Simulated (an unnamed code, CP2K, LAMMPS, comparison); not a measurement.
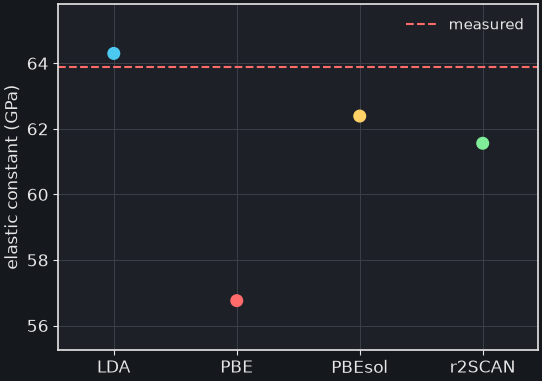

Plotted: elastic constant C12 by several levels of theory beside the measured value for Si (diamond cubic), space group Fd-3m (No. 227).

The given structure:
```yaml
crystal:
  lattice:
    - [0.00000, 2.71356, 2.71356]
    - [2.71356, 0.00000, 2.71356]
    - [2.71356, 2.71356, 0.00000]
  atoms:
    - { symbol: Si, position: [0.75000, 0.75000, 0.75000] }
    - { symbol: Si, position: [0.50000, 0.50000, 0.50000] }
```

Computed with the unnamed code: density functional and related methods for the ideal system with static nuclei, beside a published experiment.

- measurement temperature: 300 K

The measurement: picosecond acoustics phonon imaging; undoped single-crystal [100] platelet, 42 um thick, Al coated.

Settings: LDA: 420 eV, k mesh 12×12×12, own relaxed cell; PBE: 420 eV, k mesh 10×10×10, own relaxed cell; PBEsol: 420 eV, k mesh 12×12×12, own relaxed cell; r2SCAN: 500 eV, k mesh 10×10×10, own relaxed cell.

Where a cell is printed it is the start; the values come from the cell relaxed at the level named.

What is the measured value?

Answer. The measured value is 63.9 GPa.

Which level comes nearest, and how far is each from the measurement?

Answer. Nearest: LDA. From nearest to farthest: LDA 64.30 (+0.6 %); PBEsol 62.39 (−2.4 %); r2SCAN 61.56 (−3.7 %); PBE 56.76 (−11 %) (values in GPa).

Do the levels err to one side?

Answer. The measurement lies within the span of the levels.

Caveats: about the measurement: Fit of group-velocity curves to imaging pattern; fast transverse mode not detected; values printed as those used for the overlaid curves, close to literature ultrasonic values; about the measurement and the calculation: same tensor component in the cubic axes; adiabatic room-temperature value beside the static one, though the printed value is close to the literature ultrasonic one; runs made as convergence tests (coarser mesh, lower cutoff, thinner slab) are left out here.

Notes kept with the whole set of runs made for this paper; some concern runs or levels that aren't shown here:
- Warning in the output of PBE, cutoff lowered to 240 eV elastic on 10×10×10: Warning: basis.ecutwfc = 240 eV is below the records' recommended 420 eV, and the density's cutoff is lower with it unless basis.ecutrho_ratio is high enough to keep the records' density cutoff: compare with a run at a higher cutoff
- Levels with a program named in square brackets are cheap methods (force fields, semi-empirical and tight-binding models, small bases), run as shipped; force fields were fitted by their makers to measured properties of such substances, so their agreement is no prediction.
- Some levels began from another cell of the same structure; their results are brought to the same axes.
- The levels marked 'coarse k mesh' or 'cutoff lowered' are unconverged on purpose, to show what the saving costs.
- The runs used are flagged as follows: the cutoff lies below the one recommended for the datasets (PBE, cutoff lowered to 240 eV elastic on 10×10×10).
- A check of the database entry that serves as start cell says: about 0.1 % short. It is no reference to that extent; relaxed levels don't depend on it.

Cost: 30 of the runs behind this (inputs of 2 atoms) took 0.4 to 64 s of wall time each (median 2 s), on 1 to 4 threads of various Arm Neoverse and Intel Xeon processors (where recorded). Of these: PBE single point in the unnamed code (6 runs), 0.91 to 1.2 s each on 2 threads; PBEsol cell relaxation in the unnamed code, 1.7 s on 2 threads; r2SCAN cell relaxation in the unnamed code, 5.1 s on one thread; PBE+D3(BJ) cell relaxation in the unnamed code, 5.5 s on one thread; LDA elastic-constant run in the unnamed code, 39 s on one thread; PBEsol elastic-constant run in the unnamed code, 64 s on one thread. The times give a sense of scale, and aren't a controlled comparison. Some hosts were shared, and the unnamed code was a development build.
